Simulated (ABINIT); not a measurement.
Run report: LaIrSi3, positron calculation (part 2 of 2)

The same run, continued: LaIrSi3 (5 atoms in the cell); Kohn-Sham DFT of a periodic cell, PBEsol, JTH PAW PBE v2.0, no spin polarisation (ABINIT 10.8.3); cutoff 408.17 eV, 6×6×6 k-mesh, fermi-dirac of 0.05 eV. The structure derives from an entry of the Crystallography Open Database.

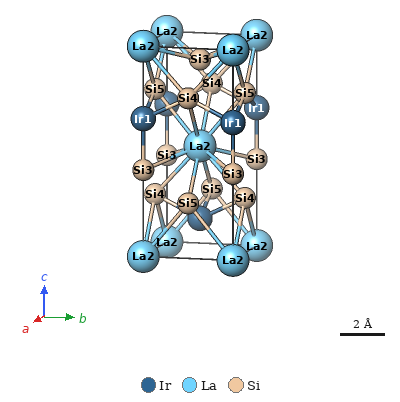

Figure 1. The structure as given in the input (ball-and-stick view of the cell 2 times as large as that of the calculation, set on its symmetry axes, seen slightly off an axis; atoms are numbered from 1 in the order of the input).

Log, continued
```
 cartesian forces (eV/Angstrom) at end:
    1      0.00000000000000     0.00000000000000    -0.32297894906525
    2      0.00000000000000     0.00000000000000    -0.10050300842687
    3     -0.00000000000000    -0.00000000000000     0.26371854094009
    4     -0.00000000000000    -0.00000000000000     0.07988170827602
    5      0.00000000000000     0.00000000000000     0.07988170827602
 frms,max,avg= 1.1452100E-01 3.2297895E-01   0.000E+00  0.000E+00  5.447E-04 e/A
 length scales= 10.906170383579 10.906170383579 10.906170383579 bohr
              =  5.771296821300  5.771296821300  5.771296821300 angstroms
 Fermi (or HOMO) energy (hartree) =   0.30967   Average Vxc (hartree)=  -0.41866
 Eigenvalues (hartree) for nkpt=  30  k points:
 kpt#   1, nband= 26, wtk=  0.00463, kpt=  0.0000  0.0000  0.0000 (reduced coord)
  -1.49775   -1.49775   -1.49598   -0.87898   -0.29045   -0.28061   -0.28061   -0.12900
   0.05805    0.06008    0.11473    0.11473    0.15338    0.18539    0.19104    0.20754
   0.24635    0.24635    0.31177    0.31177    0.35118    0.37658    0.38983    0.39426
   0.39426    0.40564
      occupation numbers for kpt#   1
   2.00000    2.00000    2.00000    2.00000    2.00000    2.00000    2.00000    2.00000
   2.00000    2.00000    2.00000    2.00000    2.00000    2.00000    2.00000    2.00000
   2.00000    2.00000    0.48374    0.48374    0.00000    0.00000    0.00000    0.00000
   0.00000    0.00000
 prteigrs : prtvol=0 or 1, do not print more k-points.

--- !EnergyTerms
iteration_state     : {dtset: 1, }
comment             : Components of total free energy in Hartree
kinetic             :  2.40754939367250E+01
hartree             :  2.39787277258533E+01
xc                  : -2.12694216361726E+01
Ewald energy        : -9.80353023943864E+01
psp_core            :  7.06165509606533E+00
local_psp           : -7.11619215112402E+01
PAW spherical_terms :  1.40985067341528E+01
internal            : -1.21252262049003E+02
'-kT*entropy'       : -6.06739048730969E-04
total_energy        : -1.21252868788052E+02
total_energy_eV     : -3.29945864602492E+03
...

--- !EnergyTermsDC
iteration_state     : {dtset: 1, }
comment             : '"Double-counting" decomposition of free energy'
band_energy         : -9.04011914013839E+00
Ewald energy        : -9.80353023943864E+01
psp_core            :  7.06165509606533E+00
xc_dc               : -2.70258813769166E+01
PAW spherical_terms :  5.78738855011104E+00
internal            : -1.21252259265265E+02
'-kT*entropy'       : -6.06739048730969E-04
total_energy_dc     : -1.21252866004314E+02
total_energy_dc_eV  : -3.29945857027556E+03
...

--- !EnergyTermsWithPAWCore
iteration_state     : {dtset: 1, }
comment             : 'Components of total free energy, including PAW core contributions'
Total energy        : -2.71818392905101E+04
Total energy DC     : -2.71818392877263E+04
Total energy (eV)   : -7.39655527810252E+05
Total energy DC (eV): -7.39655527734502E+05
...

 Cartesian components of stress tensor (hartree/bohr^3)
  sigma(1 1)=  4.77101641E-05  sigma(3 2)=  0.00000000E+00
  sigma(2 2)=  4.77101641E-05  sigma(3 1)=  0.00000000E+00
  sigma(3 3)=  6.17282688E-05  sigma(2 1)=  0.00000000E+00

-Cartesian components of stress tensor (GPa)         [Pressure= -1.5412E+00 GPa]
- sigma(1 1)=  1.40368149E+00  sigma(3 2)=  0.00000000E+00
- sigma(2 2)=  1.40368149E+00  sigma(3 1)=  0.00000000E+00
- sigma(3 3)=  1.81610837E+00  sigma(2 1)=  0.00000000E+00

================================================================================
== DATASET  2 ==================================================================

--- !DatasetInfo
iteration_state: {dtset: 2, }
dimensions: {natom: 5, nkpt: 1, mband: 1, nsppol: 1, nspinor: 1, nspden: 1, mpw: 831, }
cutoff_energies: {ecut:  15.0, pawecutdg:  30.0, }
electrons: {nelect:   1.00000000E+00, charge:   0.00000000E+00, occopt:   2.00000000E+00, tsmear:   1.00000000E-02, }
meta: {optdriver: 0, ionmov: 0, optcell: 0, iscf: 17, paral_kgb: 0, }
...

 mkfilename : getden/=0, take file _DEN from output of DATASET   1.

 Real(R)+Recip(G) space primitive vectors, cartesian coordinates (Bohr,Bohr^-1):
 R(1)= -4.0421242  4.0421242  9.2880039  G(1)=  0.0000000  0.1236973  0.0538329
 R(2)=  4.0421242 -4.0421242  9.2880039  G(2)=  0.1236973  0.0000000  0.0538329
 R(3)=  4.0421242  4.0421242 -9.2880039  G(3)=  0.1236973  0.1236973  0.0000000
 Unit cell volume ucvol=  6.0701816E+02 bohr^3
 Angles (23,13,12)=  1.36491384E+02  1.36491384E+02  6.32215559E+01 degrees

 Coarse grid specifications (used for wave-functions):

 getcut: wavevector=  0.0000  0.0000  0.0000  ngfft=  40  40  40
         ecut(hartree)=     15.000   => boxcut(ratio)=   2.10606

 Fine grid specifications (used for densities):

 getcut: wavevector=  0.0000  0.0000  0.0000  ngfft=  54  54  54
         ecut(hartree)=     30.000   => boxcut(ratio)=   2.00935

--- Pseudopotential description ------------------------------------------------
- pspini: atom type   1  psp file is ./Ir.GGA_PBE-JTH.xml
 Pseudopotential format is: paw10
 basis_size (lnmax)=  6 (lmn_size= 18), orbitals=   0   0   1   1   2   2
 Spheres core radius: rc_sph= 2.51065676
 Shapefunction is SIN type: shapef(r)=[sin(pi*r/rshp)/(pi*r/rshp)]**2
 Radius for shape functions =  2.20407242
 Compensation charge density is not taken into account in XC energy/potential

- pspini: atom type   2  psp file is ./La.GGA_PBE-JTH.xml
 Pseudopotential format is: paw10
 basis_size (lnmax)=  8 (lmn_size= 32), orbitals=   0   0   1   1   2   2   3   3
 Spheres core radius: rc_sph= 2.51647158
 Shapefunction is SIN type: shapef(r)=[sin(pi*r/rshp)/(pi*r/rshp)]**2
 Radius for shape functions =  1.95079210
 Compensation charge density is not taken into account in XC energy/potential

- pspini: atom type   3  psp file is ./Si.GGA_PBE-JTH.xml
 Pseudopotential format is: paw10
 basis_size (lnmax)=  4 (lmn_size=  8), orbitals=   0   0   1   1
 Spheres core radius: rc_sph= 1.90944987
 Shapefunction is BESSEL type: shapef(r,l)=aa(1,l)*jl(q(1,l)*r)+aa(2,l)*jl(q(2,l)*r)
 Radius for shape functions =  1.60149249
 Compensation charge density is not taken into account in XC energy/potential

--------------------------------------------------------------------------------

================================================================================

--- !BeginCycle
iteration_state: {dtset: 2, }
solver: {iscf: 17, nstep: 80, nline: 10, wfoptalg: 10, }
tolerances: {toldfe: 1.00E-07, }
...

     iter   Etot(hartree)      deltaE(h)  residm     nres2
 ETOT  1  -121.42787198240    -1.214E+02 2.049E-01 6.799E-01
 ETOT  2  -121.63530672692    -2.074E-01 1.765E-01 2.710E-01
 ETOT  3  -121.65484661330    -1.954E-02 4.337E-02 1.986E-01
 ETOT  4  -121.65515064869    -3.040E-04 2.611E-04 1.232E-01
 ETOT  5  -121.65519046969    -3.982E-05 2.546E-05 1.434E-02
 ETOT  6  -121.65519761313    -7.143E-06 3.923E-06 2.003E-03
 ETOT  7  -121.65519865479    -1.042E-06 4.727E-07 6.488E-04
 ETOT  8  -121.65519880039    -1.456E-07 2.261E-08 4.878E-05
 ETOT  9  -121.65519877520     2.519E-08 1.856E-10 3.140E-06
 ETOT 10  -121.65519878201    -6.808E-09 2.815E-12 7.532E-07

 At SCF step   10, etot is converged :
  for the second time, diff in etot=  6.808E-09 < toldfe=  1.000E-07

--- !ResultsGS
iteration_state: {dtset: 2, }
comment   : Summary of ground state results
lattice_vectors:
- [ -4.0421242,   4.0421242,   9.2880039, ]
- [  4.0421242,  -4.0421242,   9.2880039, ]
- [  4.0421242,   4.0421242,  -9.2880039, ]
lattice_lengths: [  10.90617,   10.90617,   10.90617, ]
lattice_angles: [136.491, 136.491,  63.222, ] # degrees, (23, 13, 12)
lattice_volume:   6.0701816E+02
convergence: {deltae: -6.808E-09, res2:  7.532E-07, residm:  2.815E-12, diffor:  0.000E+00, }
etotal    :  -1.21655199E+02
entropy   :   0.00000000E+00
fermie    :  -4.02332919E-01
cartesian_stress_tensor: null
pressure_GPa: null
xred      :
- [  6.5530E-01,   6.5530E-01,   1.4189E-17, Ir]
- [  0.0000E+00,   0.0000E+00,   0.0000E+00, La]
- [  4.1120E-01,   4.1120E-01,   8.9034E-18, Si]
- [  2.6150E-01,   7.6150E-01,   5.0000E-01, Si]
- [  7.6150E-01,   2.6150E-01,   5.0000E-01, Si]
cartesian_forces: null
force_length_stats: {min: null, max: null, mean: null, }
...

 Integrated electronic density in atomic spheres:
 ------------------------------------------------
 Atom  Sphere_radius  Integrated_density
    1        2.51066          0.02473427
    2        2.51647          0.05677969
    3        1.90945          0.01135045
    4        1.90945          0.00816442
    5        1.90945          0.00816442

--------------------------------------------------------------------------------
 Results for electron-positron annihilation:

2 computations of positron lifetime have been performed (with different enhancement factors).

########## Lifetime computation 1

 # Zero-positron density limit of Arponen and Pajanne provided by Boronski & Nieminen
   + GGA corrections
   Ref.: Boronski and R.M. Nieminen, Phys. Rev. B 34, 3820 (1986)
         B. Barbiellini, M.J. Puska, T. Torsti and R.M.Nieminen, Phys. Rev. B 51, 7341 (1995)
 # Enhancement factor of Boronski & Nieminen
   Ref.: Boronski and R.M. Nieminen, Phys. Rev. B 34, 3820 (1986)

 Positron lifetime                         (ps)   =  1.71505008E+02
 Positron lifetime with IPM for core elec. (ps)   =  1.73327041E+02
 Annihilation rate                         (ns-1) =  5.83073354E+00
 Annihilation rate with IPM for core elec. (ns-1) =  5.76944020E+00

 Annihilation rate core/valence decomposition:
   Core    contribution to ann.rate          (ns-1) =  3.99185661E-01
   Valence contribution to ann.rate          (ns-1) =  5.43154788E+00
   Core    contribution to ann.rate with IPM (ns-1) =  3.23744893E-01
   Valence contribution to ann.rate with IPM (ns-1) =  5.44569530E+00

 Annihilation rate PAW decomposition:
   Plane-wave contribution to ann.rate          (ns-1) =  5.72632331E+00
   Plane-wave valence contribution to ann.rate  (ns-1) =  5.42955295E+00
   On-site core contribution to ann.rate        (ns-1) =  1.02415297E-01
   On-site valence contribution to ann.rate     (ns-1) =  1.99492958E-03
   Plane-wave contribution to ann.rate with IPM (ns-1) =  5.60264067E+00
   Plane-wave core contrb. to ann.rate with IPM (ns-1) =  1.46886853E-01

########## Lifetime computation 2

 # Zero-positron density limit of Arponen and Pajanne provided by Boronski & Nieminen
   + GGA corrections
   Ref.: Boronski and R.M. Nieminen, Phys. Rev. B 34, 3820 (1986)
         B. Barbiellini, M.J. Puska, T. Torsti and R.M.Nieminen, Phys. Rev. B 51, 7341 (1995)
 # Enhancement factor of Boronski & Nieminen IN THE RPA LIMIT
   Ref.: Boronski and R.M. Nieminen, Phys. Rev. B 34, 3820 (1986)

 Positron lifetime                         (ps)   =  1.62724077E+02
 Positron lifetime with IPM for core elec. (ps)   =  1.64361228E+02
 Annihilation rate                         (ns-1) =  6.14537208E+00
 Annihilation rate with IPM for core elec. (ns-1) =  6.08415994E+00

 Annihilation rate core/valence decomposition:
   Core    contribution to ann.rate          (ns-1) =  3.99400420E-01
   Valence contribution to ann.rate          (ns-1) =  5.74597166E+00
   Core    contribution to ann.rate with IPM (ns-1) =  3.23744893E-01
   Valence contribution to ann.rate with IPM (ns-1) =  5.76041504E+00

 Annihilation rate PAW decomposition:
   Plane-wave contribution to ann.rate          (ns-1) =  6.04119047E+00
   Plane-wave valence contribution to ann.rate  (ns-1) =  5.74398785E+00
   On-site core contribution to ann.rate        (ns-1) =  1.02197794E-01
   On-site valence contribution to ann.rate     (ns-1) =  1.98381371E-03
   Plane-wave contribution to ann.rate with IPM (ns-1) =  5.91773889E+00
   Plane-wave core contrb. to ann.rate with IPM (ns-1) =  1.46886853E-01

      (*) IPM=Independent particle Model

================================================================================

 ----iterations are completed or convergence reached----

 Mean square residual over all n,k,spin=   28.147E-13; max=  28.147E-13
 reduced coordinates (array xred) for    5 atoms
       0.655300000000      0.655300000000      0.000000000000
       0.000000000000      0.000000000000      0.000000000000
       0.411200000000      0.411200000000      0.000000000000
       0.261500000000      0.761500000000      0.500000000000
       0.761500000000      0.261500000000      0.500000000000
 rms dE/dt=  0.0000E+00; max dE/dt=  0.0000E+00; dE/dt below (all hartree)
    1       0.000000000000      0.000000000000      0.000000000000
    2       0.000000000000      0.000000000000      0.000000000000
    3       0.000000000000      0.000000000000      0.000000000000
    4       0.000000000000      0.000000000000      0.000000000000
    5       0.000000000000      0.000000000000      0.000000000000

 cartesian coordinates (angstrom) at end:
    1      0.00000000000000    -0.00000000000000     6.44159900032690
    2      0.00000000000000     0.00000000000000     0.00000000000000
    3     -0.00000000000000     0.00000000000000     4.04209600020513
    4      2.13900000024347     0.00000000000000     2.57054500013045
    5      0.00000000000000     2.13900000024347     2.57054500013045
 length scales= 10.906170383579 10.906170383579 10.906170383579 bohr
              =  5.771296821300  5.771296821300  5.771296821300 angstroms
 Fermi (or HOMO) energy (hartree) =  -0.40233   Average Vxc (hartree)=  -0.32567
 Eigenvalues (hartree) for nkpt=   1  k points:
 kpt#   1, nband=  1, wtk=  1.00000, kpt=  0.0000  0.0000  0.0000 (reduced coord)
  -0.40233

--- !EnergyTerms
iteration_state     : {dtset: 2, }
comment             : Components of total free energy in Hartree
kinetic             :  1.73307378509505E-01
local_psp           : -6.00201309595379E-01
PAW spherical_terms : -4.98643304257751E-03
positronic          : -4.31880364128445E-01
electronic          : -1.21252866004314E+02
electron_positron_interaction:  2.95700765222326E-02
total_energy        : -1.21655176291920E+02
total_energy_eV     : -3.31040599090235E+03
...

--- !EnergyTermsDC
iteration_state     : {dtset: 2, }
comment             : '"Double-counting" decomposition of free energy'
band_energy         : -4.02332919403267E-01
PAW spherical_terms :  0.00000000000000E+00
electron_positron_dc: -2.95699348158444E-02
positronic          : -4.31902854219117E-01
electronic          : -1.21252866004314E+02
electron_positron_interaction:  2.95700765222326E-02
total_energy_dc     : -1.21655198782011E+02
total_energy_dc_eV  : -3.31040660288889E+03
...

== END DATASET(S) ==============================================================
================================================================================

 -outvars: echo values of variables after computation  --------
            acell      1.0906170384E+01  1.0906170384E+01  1.0906170384E+01 Bohr
           etotal1    -1.2125286600E+02
           etotal2    -1.2165519878E+02
            fcart1     3.1195150393E-19  1.3847915633E-19 -6.2809405513E-03
                       9.3608900230E-21  2.6956941142E-19 -1.9544723363E-03
                      -3.2961708905E-19 -5.0308943664E-19  5.1285090955E-03
                      -2.1155820747E-19 -1.6819012057E-19  1.5534518961E-03
                       2.1986290257E-19  2.6323098947E-19  1.5534518961E-03
            fcart2     9.9999999999E+99  9.9999999999E+99  9.9999999999E+99
                       9.9999999999E+99  9.9999999999E+99  9.9999999999E+99
                       9.9999999999E+99  9.9999999999E+99  9.9999999999E+99
                       9.9999999999E+99  9.9999999999E+99  9.9999999999E+99
                       9.9999999999E+99  9.9999999999E+99  9.9999999999E+99
            rprim     -3.7062727260E-01  3.7062727260E-01  8.5162835190E-01
                       3.7062727260E-01 -3.7062727260E-01  8.5162835190E-01
                       3.7062727260E-01  3.7062727260E-01 -8.5162835190E-01
           strten1     4.7710164072E-05  4.7710164072E-05  6.1728268773E-05
                       0.0000000000E+00  0.0000000000E+00  0.0000000000E+00
           strten2     9.9999999999E+99  9.9999999999E+99  9.9999999999E+99
                       9.9999999999E+99  9.9999999999E+99  9.9999999999E+99
           xangst      1.0193270421E-16 -4.1233543256E-17  6.4415990003E+00
                       0.0000000000E+00  0.0000000000E+00  0.0000000000E+00
                      -1.1965592767E-16  1.5774458170E-16  4.0420960002E+00
                       2.1390000002E+00  0.0000000000E+00  2.5705450001E+00
                       0.0000000000E+00  2.1390000002E+00  2.5705450001E+00
             xred      6.5530000000E-01  6.5530000000E-01  1.4188677172E-17
                       0.0000000000E+00  0.0000000000E+00  0.0000000000E+00
                       4.1120000000E-01  4.1120000000E-01  8.9033786865E-18
                       2.6150000000E-01  7.6150000000E-01  5.0000000000E-01
                       7.6150000000E-01  2.6150000000E-01  5.0000000000E-01
 Calculation completed.
```

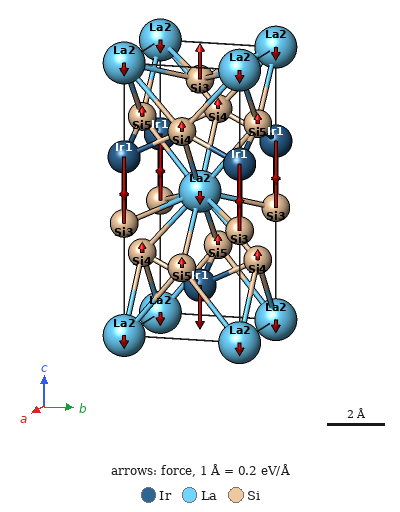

Figure 2. Forces on the atoms as red arrows (ball-and-stick view of the cell 2 times as large as that of the calculation, set on its symmetry axes, seen slightly off an axis; atoms are numbered from 1 in the order of the input). The largest act on Ir1 (0.32 eV/Å); Si3 (0.26 eV/Å); La2 (0.10 eV/Å). The geometry is not a stationary point of this energy.

This output came from the following input.

Input
```
# Datasets
ndtset 2

# Pseudopotentials
pp_dirpath "./"
pseudos "Ir.GGA_PBE-JTH.xml, La.GGA_PBE-JTH.xml, Si.GGA_PBE-JTH.xml"

# Structure
acell 5.7712968213 5.7712968213 5.7712968213 Angstrom
rprim
    -0.3706272726     0.3706272726     0.8516283519
     0.3706272726    -0.3706272726     0.8516283519
     0.3706272726     0.3706272726    -0.8516283519
ntypat 3
znucl 77 57 14
natom 5
typat 1 2 3 3 3
xred
   0.6553000000   0.6553000000            0.0
            0.0            0.0            0.0
   0.4112000000   0.4112000000            0.0
   0.2615000000   0.7615000000            1/2
   0.7615000000   0.2615000000            1/2

# Plane-wave basis
ecut 15.0
pawecutdg 30.0

# Exchange and correlation
ixc -116133

# SCF cycle
nstep 80

# Output
iomode 3
prteig 0
prtebands 0
prtwf 0

# Dataset 1: electrons
kptopt1 1
ngkpt1 6 6 6
nshiftk1 1
shiftk1 0.0 0.0 0.0
nband1 26
occopt1 3
tsmear1 0.00183747
tolvrs1 1.0e-10
prtden1 1

# Dataset 2: positron in the electrons' density
positron2 1
ixcpositron2 3
getden2 1
kptopt2 0
nkpt2 1
kpt2 0.0 0.0 0.0
nband2 1
occopt2 2
occ2 1.0
posocc2 1.0
toldfe2 1.0e-7
nline2 10
nnsclo2 2
optforces2 0
optstress2 0
prtden2 0
```

Command:
```bash
abinit run.abi > log 2>&1
```

Results in brief

```json
{"quantity": "outcome", "value": "converged"}
{"quantity": "space group (tolerance 0.01 Å)", "value": "I4mm (107)"}
{"quantity": "electrons treated", "value": "38"}
{"quantity": "free energy", "value": "−3299.4586 eV"}
{"quantity": "positron lifetime (one of the program's estimates)", "value": "162.7 ps"}
{"quantity": "Fermi energy of the self-consistent step", "value": "8.427 eV"}
{"quantity": "gap on the k-point mesh", "value": "none (metallic)"}
{"quantity": "pressure", "value": "−1.54 GPa"}
{"quantity": "largest force (length of the vector)", "value": "0.323 eV/Å"}
{"quantity": "hardware", "value": "1 thread of Arm Neoverse V2, 24 GiB of memory available, shared host"}
{"quantity": "wall time", "value": "3.3 min"}
{"quantity": "peak memory", "value": "0.17 GiB"}
```

Notes

Points of doubt noted for this run: PAW basis incomplete for positron. Spin–orbit coupling is left out, which matters for Ir.
